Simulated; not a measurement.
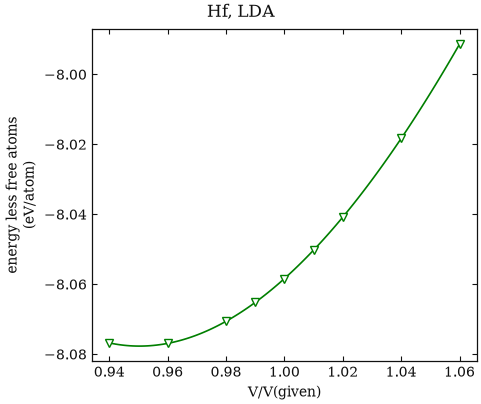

The picture above shows the energy less free atoms against V/V(given) for Hf, space group Fm-3m (No. 225).

Starting cell:
```xyz
1
Lattice="0.0000 2.2200 2.2200 2.2200 0.0000 2.2200 2.2200 2.2200 0.0000" Properties=species:S:1:pos:R:3 pbc="T T T"
Hf    0.0000    0.0000    0.0000
```

Computed with an electronic-structure code: periodic Kohn-Sham DFT of a crystal at fixed atoms, scaled to the stated factor times the given cell; pressure positive in compression, energy less spherical unpolarised free atoms. Level: LDA.

- method: all-electron LAPW
- relativity: scalar
- k mesh: 13×13×13
- occupations: Fermi–Dirac
- smearing width: 0.03 eV
- basis error target: 1 (meV/atom)
- nucleus: Gaussian

V(given) is 21.88 Å³/atom.

From this curve and the settings, what does the calculation give for the pressure at the same points?

The pressure falls from 1.3 GPa at V/V(given) 0.94 to −10.7 GPa at 1.06, and changes sign near 0.95.

```
V/V(given)  pressure (GPa)
      0.94             1.3
      0.96            -1.2
      0.98            -3.4
      0.99            -4.5
      1.00            -5.5
      1.01            -6.4
      1.02            -7.4
      1.04            -9.1
      1.06           -10.7
```

Note: no spin-orbit coupling on heavy atoms.

Cost: 9 timed runs behind this needed 6.2 to 9.1 s of wall time each (median 6.7 s), on one thread of Intel Xeon 6975P-C (Granite Rapids). Launch command: `dft run input.yaml --threads 1 --pin off --max-ram 3072MiB --backend cpu --events-out ev --progress --plain --runs-dir out`. The hosts were shared with other jobs. The program was a development build.
